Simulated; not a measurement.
# Run report: Ba$_{3}$Ti$_{3}$ClO$_{9}$, molecular dynamics (part 3 of 3)

Continued. System: Ba$_{3}$Ti$_{3}$ClO$_{9}$ (slab, 32 atoms in the cell). Method: DFT PBE-D3(BJ), scalar-relativistic, plane waves, PAW, PAW set soft_1, no spin polarisation; cutoff 420 eV, 2×1×1 k-mesh, Fermi–Dirac smearing of 0.02 eV. The structure derives from an entry of the Crystallography Open Database. The input holds or restrains some coordinates. It belongs to a series of runs on one base structure; here: dynamics from the start.

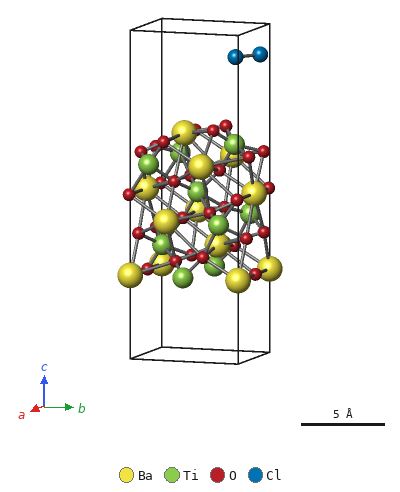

**Figure 1.** The geometry at step 110 of the log (ball-and-stick view of the cell of the calculation, with the vacuum cut short, seen slightly off an axis).

Trajectory as extended XYZ (Å, eV, eV/Å), 7 of the 221 frames kept, from step=0 to step=220:
```
32
Lattice="5.6540 0.0000 0.0000 0.0000 6.9538 0.0000 0.0000 0.0000 22.9641" Properties=species:S:1:pos:R:3:forces:R:3 step=0 time_fs=0.0 energy=-63110.08368 temperature=28.7
Ba    0.0000    0.0000    1.0000    0.0000   0.3222  -0.0054
Ti    2.8270    1.0755    2.6322    0.0000  -1.1329  -0.7343
O     4.2182    0.0990    3.4354    0.3696  -0.0911  -0.5563
O     2.8270    0.0990    1.0258    0.0000   0.1216   0.9136
O     1.4358    0.0990    3.4354   -0.3696  -0.0911  -0.5563
Ba    0.0000    2.3179    4.2644    0.0000  -0.2547   0.9982
Ti    0.0000    3.3934    1.0000    0.0000  -2.1010   5.0180
O     1.3912    2.4169    1.8032   -1.2182   1.4234  -2.0054
O     2.8270    2.4169    4.2901    0.0000  -0.0160  -1.0599
O     4.2629    2.4169    1.8032    1.2182   1.4234  -2.0054
Ba    2.8270    4.6359    2.6322    0.0000   0.2710   0.7905
Ti    5.6540    5.7114    4.2644    0.0000   0.8777   2.8966
O     1.3912    4.7348    5.0676   -0.2015   0.2563  -1.0130
O     5.6540    4.7348    2.6580    0.0000  -0.8986  -3.2671
O     4.2629    4.7348    5.0676    0.2015   0.2563  -1.0130
Ba    2.8270    0.0000    5.8965    0.0000  -0.0297   0.8692
Ti    5.6540    1.0755    7.5287    0.0000   0.3418   3.5729
O     1.3912    0.0990    8.3319    0.5151   0.3125  -0.2761
O     5.6540    0.0990    5.9223    0.0000  -0.6879  -1.8829
O     4.2629    0.0990    8.3319   -0.5151   0.3126  -0.2761
Ba    2.8270    2.3179    9.1609   -0.0012   0.7581   1.0691
Ti    2.8270    3.3934    5.8965    0.0000  -0.2877   2.0035
O     4.2182    2.4169    6.6997   -0.4664   0.2923  -0.7760
O     5.6540    2.4169    9.1867   -0.0003  -1.1612  -1.7843
O     1.4358    2.4169    6.6997    0.4663   0.2923  -0.7759
Ba    5.6540    4.6359    7.5287    0.0001  -0.1448   1.7367
Ti    2.8270    5.7114    9.1609   -0.0008  -2.0161   0.2185
O     4.2182    4.7348    9.9641   -1.8585   1.0278  -0.5517
O     2.8270    4.7348    7.5545    0.0000  -0.4027  -0.9557
O     1.4358    4.7348    9.9641    1.8582   1.0285  -0.5512
Cl    0.0279    6.3335   14.7019   -0.0539   0.0454  -0.0143
Cl    1.8080    5.4217   14.7519    0.0563  -0.0480  -0.0266
32
Lattice="5.6540 0.0000 0.0000 0.0000 6.9538 0.0000 0.0000 0.0000 22.9641" Properties=species:S:1:pos:R:3:forces:R:3 step=37 time_fs=37.0 energy=-63113.03899 temperature=873.2
Ba    0.0000    0.0000    1.0000    0.0000   1.9492  -0.6456
Ti    2.8270    0.9848    2.5955    0.0000   0.8171  -0.2253
O     4.3221    0.0223    3.2081    0.0894  -0.3723   0.8877
O     2.8270    0.0990    1.0258    0.0000  -0.1646  -0.8508
O     1.3319    0.0223    3.2081   -0.0894  -0.3723   0.8877
Ba    0.0000    2.3071    4.2990    0.0000   0.1218  -0.3265
Ti    0.0000    3.3934    1.0000    0.0000  -6.6370   0.7471
O     1.3912    2.4169    1.8032   -1.4808   1.4450  -2.1979
O     2.8270    2.4058    4.0656    0.0000  -0.6242   1.1807
O     4.2629    2.4169    1.8032    1.4808   1.4450  -2.1979
Ba    2.8270    4.6398    2.6677    0.0000  -0.3441  -0.2446
Ti    5.6540    5.8493    4.4588    0.0000  -1.2128  -3.4225
O     1.4355    4.6962    4.7897   -0.7017   0.3243   0.6744
O     5.6540    4.7737    1.8580    0.0000   2.1748   2.4479
O     4.2186    4.6962    4.7897    0.7017   0.3243   0.6744
Ba    2.8270    0.0018    5.9225    0.0000   0.4720  -0.7049
Ti    5.6540    1.0653    7.8087   -0.0005   0.8652  -1.3005
O     1.5501    0.1240    8.2177   -0.9538  -0.0216   0.2746
O     5.6540    0.0309    5.6989    0.0000   1.1075   2.9823
O     4.1039    0.1241    8.2177    0.9536  -0.0219   0.2749
Ba    2.8270    2.3456    9.2052   -0.0013   0.5722   0.8750
Ti    2.8270    3.3932    5.9824    0.0000  -1.4095  -2.9049
O     4.2484    2.3811    6.5411   -0.3276   0.0445   0.4546
O     5.6540    2.3917    8.9002    0.0002  -0.3540   0.7861
O     1.4056    2.3811    6.5411    0.3276   0.0445   0.4547
Ba    5.6540    4.6299    7.5991   -0.0003  -0.3795   0.9033
Ti    2.8269    5.6587    9.0405   -0.0004  -1.9186   1.8919
O     4.1059    4.7974    9.9843   -0.5913   0.6468  -1.4249
O     2.8270    4.6307    7.3314   -0.0003   0.8337   1.5226
O     1.5480    4.7976    9.9845    0.5913   0.6475  -1.4251
Cl    0.0259    6.3377   14.5063    0.0472  -0.0131  -0.0127
Cl    1.8105    5.4170   14.5535   -0.0445   0.0099  -0.0358
32
Lattice="5.6540 0.0000 0.0000 0.0000 6.9538 0.0000 0.0000 0.0000 22.9641" Properties=species:S:1:pos:R:3:forces:R:3 step=73 time_fs=73.0 energy=-63112.48460 temperature=715.4
Ba    0.0000    0.0000    1.0000    0.0000   1.0427   0.0848
Ti    2.8270    0.9734    2.5488    0.0000   0.6272   0.8357
O     4.2430   -0.0340    3.2931    0.4332   0.5281  -0.5453
O     2.8270    0.0990    1.0258    0.0000  -0.8226  -1.4443
O     1.4110   -0.0340    3.2931   -0.4332   0.5281  -0.5453
Ba    0.0000    2.2966    4.3399    0.0000   0.5841   0.0870
Ti    0.0000    3.3934    1.0000    0.0000  -6.8756  -0.2143
O     1.3912    2.4169    1.8032   -0.9349   0.7679  -1.7716
O     2.8270    2.1317    4.2430    0.0000   0.6371  -1.0079
O     4.2629    2.4169    1.8032    0.9349   0.7679  -1.7715
Ba    2.8270    4.6239    2.6985    0.0000  -0.0891   0.3437
Ti    5.6540    5.9852    4.4230   -0.0001  -2.5680  -1.6988
O     1.2716    4.7130    4.7583    1.9033  -0.9992  -0.0641
O     5.6540    4.6419    1.9829    0.0000   4.4212   2.6874
O     4.3825    4.7130    4.7583   -1.9033  -0.9991  -0.0640
Ba    2.8270    0.0257    5.9313   -0.0002  -0.7534   0.3379
Ti    5.6539    1.1572    7.8739   -0.0004  -3.4714  -4.5398
O     1.4338    0.1283    8.3201    1.2059  -0.2723   0.1002
O     5.6540   -0.1023    5.8654   -0.0001   2.0481   2.0514
O     4.2202    0.1282    8.3203   -1.2063  -0.2725   0.1006
Ba    2.8268    2.4100    9.3181   -0.0020  -0.1307   0.1115
Ti    2.8270    3.2372    5.7542   -0.0002   2.6288   1.0203
O     4.1407    2.4182    6.5673    2.0757  -1.1882   0.7991
O     5.6540    2.2628    9.0273    0.0003   3.8309   4.1102
O     1.5133    2.4182    6.5674   -2.0759  -1.1886   0.7987
Ba    5.6540    4.6002    7.7427   -0.0005   0.2558  -0.8705
Ti    2.8268    5.5904    8.9671   -0.0021   0.6527  -0.8165
O     4.1836    4.8384    9.7933   -0.4665  -0.4396   0.4883
O     2.8268    4.5803    7.3011    0.0000   1.1914   0.9689
O     1.4697    4.8393    9.7937    0.4688  -0.4378   0.4859
Cl    0.0337    6.3415   14.3108   -0.0616   0.0434  -0.0222
Cl    1.8041    5.4116   14.3481    0.0654  -0.0472  -0.0358
32
Lattice="5.6540 0.0000 0.0000 0.0000 6.9538 0.0000 0.0000 0.0000 22.9641" Properties=species:S:1:pos:R:3:forces:R:3 step=110 time_fs=110.0 energy=-63112.66401 temperature=767.0
Ba    0.0000    0.0000    1.0000    0.0000   0.5084   0.3987
Ti    2.8270    1.0645    2.5652    0.0001  -1.1171   1.0821
O     4.4018    0.0865    3.4089   -2.0290   0.0500  -1.2704
O     2.8270    0.0990    1.0258   -0.0001   0.0625   0.5821
O     1.2522    0.0865    3.4089    2.0289   0.0500  -1.2702
Ba    0.0000    2.3165    4.3921   -0.0004  -0.7461   0.3519
Ti    0.0000    3.3934    1.0000   -0.0001  -1.8731   5.2972
O     1.3912    2.4169    1.8032   -1.0947   0.9551  -2.1813
O     2.8270    2.3859    4.2757    0.0000  -1.1150  -1.0489
O     4.2629    2.4169    1.8032    1.0947   0.9551  -2.1813
Ba    2.8270    4.6049    2.7182    0.0000   0.1607   0.0352
Ti    5.6540    5.6955    4.3301   -0.0004   1.8496   3.2293
O     1.5038    4.5868    4.8531   -1.7647   0.9656  -0.2961
O     5.6540    4.6864    2.3075    0.0000  -0.4087  -1.7188
O     4.1502    4.5868    4.8532    1.7647   0.9656  -0.2962
Ba    2.8270    0.0129    5.9651   -0.0005   0.3035  -0.4023
Ti    5.6537    1.1809    7.8444    0.0012  -0.9117  -0.1401
O     1.5011    0.1526    8.3767   -0.2132  -0.3415  -0.1475
O     5.6539   -0.0710    5.9353    0.0000  -1.8961  -1.8416
O     4.1525    0.1527    8.3772    0.2126  -0.3415  -0.1473
Ba    2.8264    2.4666    9.4722   -0.0046  -0.9210   0.2812
Ti    2.8269    3.3334    5.9083   -0.0001  -0.4780   0.6800
O     4.2708    2.3425    6.6774   -0.6316   0.7421   0.0980
O     5.6542    2.1582    9.2696   -0.0004   1.0072   0.0773
O     1.3831    2.3424    6.6773    0.6315   0.7427   0.0982
Ba    5.6539    4.5650    7.8497   -0.0006   0.1492  -0.5287
Ti    2.8268    5.6998    8.9181    0.0006   1.8115  -0.7817
O     3.9579    4.7391    9.8566    1.8180  -0.3869   0.8153
O     2.8266    4.7454    7.2917    0.0006  -0.3506   0.4804
O     1.6949    4.7407    9.8567   -1.8186  -0.3879   0.8151
Cl    0.0377    6.3517   14.1021    0.0486  -0.0171  -0.0248
Cl    1.8032    5.3983   14.1235   -0.0425   0.0135  -0.0443
32
Lattice="5.6540 0.0000 0.0000 0.0000 6.9538 0.0000 0.0000 0.0000 22.9641" Properties=species:S:1:pos:R:3:forces:R:3 step=147 time_fs=147.0 energy=-63112.24904 temperature=648.5
Ba    0.0000    0.0000    1.0000    0.0000   2.5194  -1.4241
Ti    2.8270    0.9962    2.6325    0.0003   0.0249  -1.0145
O     4.2052   -0.0385    3.2409    1.3733  -0.2389   1.5059
O     2.8270    0.0990    1.0258   -0.0001   0.2595  -0.1955
O     1.4489   -0.0384    3.2410   -1.3737  -0.2392   1.5058
Ba    0.0000    2.2864    4.4462   -0.0003  -0.5994   0.4671
Ti    0.0000    3.3934    1.0000   -0.0001  -1.7871   5.0024
O     1.3912    2.4169    1.8032   -1.9041   1.8455  -2.0454
O     2.8270    2.4144    4.2827   -0.0002  -1.0197   0.1998
O     4.2629    2.4169    1.8032    1.9041   1.8455  -2.0454
Ba    2.8270    4.6028    2.7256   -0.0003  -0.1249   0.0259
Ti    5.6539    5.6842    4.4087   -0.0004   1.3128   2.8860
O     1.4533    4.5495    4.9772   -1.7151   1.5417  -0.8321
O     5.6540    5.0059    2.0376    0.0001  -4.7261   0.0695
O     4.2005    4.5495    4.9772    1.7152   1.5417  -0.8324
Ba    2.8269    0.0133    5.9538   -0.0002   0.3219   0.4896
Ti    5.6538    1.1317    7.9145   -0.0042   0.7875   0.1550
O     1.4516    0.0495    8.2472    0.3052   0.6835   0.7247
O     5.6538   -0.0863    5.9925   -0.0001  -1.4883  -3.3728
O     4.2016    0.0498    8.2480   -0.3013   0.6837   0.7230
Ba    2.8256    2.4854    9.6692   -0.0048   0.2655  -0.3234
Ti    2.8268    3.4278    6.0952    0.0007  -1.4393   0.6552
O     4.2783    2.4202    6.8550   -1.2611   0.4016  -0.9329
O     5.6541    2.3226    9.2476    0.0008  -1.0660   0.2215
O     1.3753    2.4203    6.8549    1.2611   0.4014  -0.9320
Ba    5.6537    4.5427    7.9194   -0.0034   0.4854  -0.4976
Ti    2.8264    5.7720    9.1297    0.0091   0.4526  -0.7692
O     4.1091    4.8666    9.9063    0.4021  -0.5528   1.0718
O     2.8269    4.8067    7.5260    0.0008  -1.5313  -1.4750
O     1.5433    4.8682    9.9048   -0.4152  -0.5592   1.0744
Cl    0.0401    6.3647   13.8844    0.2207  -0.1270  -0.0331
Cl    1.8061    5.3812   13.8824   -0.2087   0.1250  -0.0521
32
Lattice="5.6540 0.0000 0.0000 0.0000 6.9538 0.0000 0.0000 0.0000 22.9641" Properties=species:S:1:pos:R:3:forces:R:3 step=183 time_fs=183.0 energy=-63112.82140 temperature=811.4
Ba    0.0000    0.0000    1.0000   -0.0003   0.4634   0.6045
Ti    2.8269    0.9291    2.6412    0.0000   1.2802  -0.3977
O     4.2249   -0.0313    3.3196    1.8906  -0.9714   0.5706
O     2.8270    0.0990    1.0258   -0.0005  -0.7174  -0.7190
O     1.4290   -0.0314    3.3198   -1.8902  -0.9711   0.5694
Ba   -0.0001    2.2224    4.5049    0.0000   1.2635  -1.1214
Ti    0.0000    3.3934    1.0000   -0.0003  -2.9807   4.8927
O     1.3912    2.4169    1.8032   -1.1776   0.7462  -2.1272
O     2.8269    1.9350    4.3449    0.0001   2.4643   0.5941
O     4.2629    2.4169    1.8032    1.1776   0.7464  -2.1272
Ba    2.8270    4.5888    2.7566   -0.0003  -0.3543   0.2006
Ti    5.6539    5.8941    4.6088    0.0000  -1.2389  -1.4364
O     1.3704    4.6498    4.9180    0.0745   0.4511   0.6331
O     5.6540    4.5432    2.3060    0.0000   1.3028  -1.2271
O     4.2834    4.6497    4.9178   -0.0741   0.4519   0.6333
Ba    2.8268    0.0289    5.9459   -0.0006  -0.4643   1.4983
Ti    5.6534    1.2044    7.9490   -0.0003  -0.7859   2.5226
O     1.5223    0.1947    8.4900   -0.5776  -0.2077  -0.5947
O     5.6537    0.1785    5.9291    0.0008  -1.8106  -0.0464
O     4.1314    0.1942    8.4905    0.5791  -0.2074  -0.5953
Ba    2.8243    2.5173    9.8462   -0.0073  -0.4331  -0.1347
Ti    2.8268    3.3412    6.1208    0.0003   0.0130   0.6974
O     4.2015    2.3876    6.8101    0.3126   0.3164  -0.2115
O     5.6542    2.1706    9.4511   -0.0021   0.6300  -1.2654
O     1.4521    2.3881    6.8102   -0.3128   0.3156  -0.2117
Ba    5.6533    4.5621    7.9503   -0.0009   0.4982   0.7849
Ti    2.8260    5.6858    9.3077    0.0086   0.6844  -0.5215
O     4.1917    4.9557   10.1880   -0.7579  -0.2481  -0.4434
O     2.8274    4.5750    7.6779    0.0002   0.0137  -0.4749
O     1.4578    4.9566   10.1817    0.7351  -0.2500  -0.4704
Cl    0.0623    6.3639   13.6610   -0.1668   0.0820  -0.0466
Cl    1.7935    5.3775   13.6302    0.1904  -0.0822  -0.0291
32
Lattice="5.6540 0.0000 0.0000 0.0000 6.9538 0.0000 0.0000 0.0000 22.9641" Properties=species:S:1:pos:R:3:forces:R:3 step=220 time_fs=220.0 energy=-63112.50708 temperature=722.1
Ba    0.0000    0.0000    1.0000   -0.0006   1.0944   0.2103
Ti    2.8269    0.9924    2.6405    0.0014  -1.0130  -0.8245
O     4.4058    0.0129    3.3753   -2.3469   0.8372  -0.6604
O     2.8270    0.0990    1.0258   -0.0004   0.2878   1.3531
O     1.2481    0.0128    3.3753    2.3470   0.8369  -0.6602
Ba   -0.0002    2.2377    4.5035    0.0005   0.2537   0.0607
Ti    0.0000    3.3934    1.0000   -0.0007  -5.8966   0.8647
O     1.3912    2.4169    1.8032   -0.6517   0.7252  -1.3816
O     2.8268    2.4899    4.3909    0.0007  -1.1381  -0.3333
O     4.2629    2.4169    1.8032    0.6520   0.7260  -1.3818
Ba    2.8269    4.5505    2.8320    0.0004   0.1691   0.5479
Ti    5.6539    5.7979    4.5660    0.0002  -0.6552  -1.0510
O     1.4277    4.8253    5.1498    0.7839  -1.4576  -0.6459
O     5.6541    4.6762    1.9916    0.0000   3.1181   2.4124
O     4.2262    4.8254    5.1492   -0.7834  -1.4590  -0.6512
Ba    2.8267    0.0114    6.0539    0.0009  -0.3220   0.3245
Ti    5.6534    1.1394    8.2302    0.0069   2.0792  -0.6105
O     1.5010    0.1330    8.6203   -0.8452   0.5822  -0.0381
O     5.6540   -0.2539    5.9738   -0.0004   3.3765   3.0011
O     4.1537    0.1308    8.6201    0.8590   0.5809  -0.0454
Ba    2.8223    2.5233   10.0047   -0.0124   0.5040  -0.0805
Ti    2.8270    3.2924    6.1770    0.0013   1.0733  -0.5086
O     4.3093    2.4119    6.7656   -0.2622  -0.7515   0.5705
O     5.6526    2.5402    9.3985   -0.0128  -2.5440  -0.6205
O     1.3441    2.4127    6.7657    0.2634  -0.7447   0.5718
Ba    5.6530    4.6225    8.0052    0.0202  -0.0287  -0.4660
Ti    2.8268    5.7667    9.2836   -0.0318  -2.7257   0.8635
O     3.9754    4.8408   10.3890    0.2570   0.6170  -0.7890
O     2.8304    4.5224    7.7501    0.0195   1.2494   0.8113
O     1.6513    4.8371   10.3447   -0.3102   0.5758  -0.9095
Cl    0.0646    6.3699   13.4150    0.1353  -0.0986  -0.0382
Cl    1.8099    5.3688   13.3656   -0.0905   0.1477   0.1040
```

Results in brief:

- outcome: finished
- mean temperature over the second half: 737 K
- trajectory: 220 steps, 220 fs
- ensemble: nve
- time step: 1 fs
- electrons treated: 254
- potential energy (free energy of the electrons) (last step): −63112.5071 eV
- Fermi energy (last step): 3.196 eV
- largest force (length of the vector) (last step), held atoms and coordinates included: 5.960 eV/Å
- hardware: 2 threads of Arm Neoverse V1, 24 GiB of memory available, shared host
- wall time: 45 min (CPU time 88 min)
- peak memory: 2 GiB

Remarks:

The k-point mesh may be coarse for a cell of this size, so the results may not be converged. So short a trajectory is not equilibrated.
